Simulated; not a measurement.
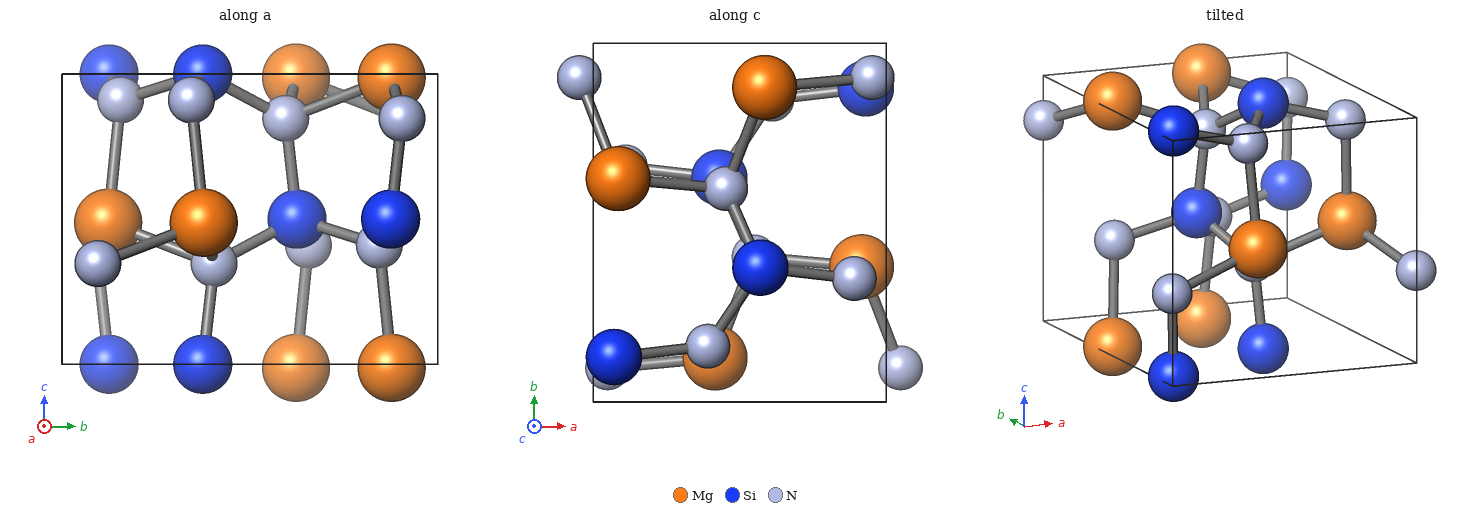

Drawn in the ball-and-stick manner and seen along the a axis, along the c axis and slightly off an axis. The frame is the conventional unit cell; atoms at its boundary are shown with their periodic copies.

Lattice: a = 5.272 Å, b = 6.453 Å, c = 4.985 Å, α = 90.00°, β = 90.00°, γ = 90.00°.

Find the formula by counting the atoms in the cell.

Answer. MgSiN₂. The cell holds 4 Mg, 4 Si, 8 N, counting shared atoms by their share.

State the space group and its number.

Answer. Pna2_1 (No. 33), with Mg on 4a, Si on 4a, N on 4a and N on 4a.

Does the bonding give isolated units, chains, sheets or a framework?

Answer. The bonds build a three-dimensional framework.

The structure was taken from a structure listed in the Materials Project. Earlier steps of the study may have refined or changed the cell and positions. The program was used for an electronic-structure calculation on it.

The run behind this (16 atoms in its input) needed 2.2 min on one NVIDIA H100 GPU, with 2 threads of AMD EPYC 7R13 (Zen 3). The host was shared, so the time is rough. The program was a development build.
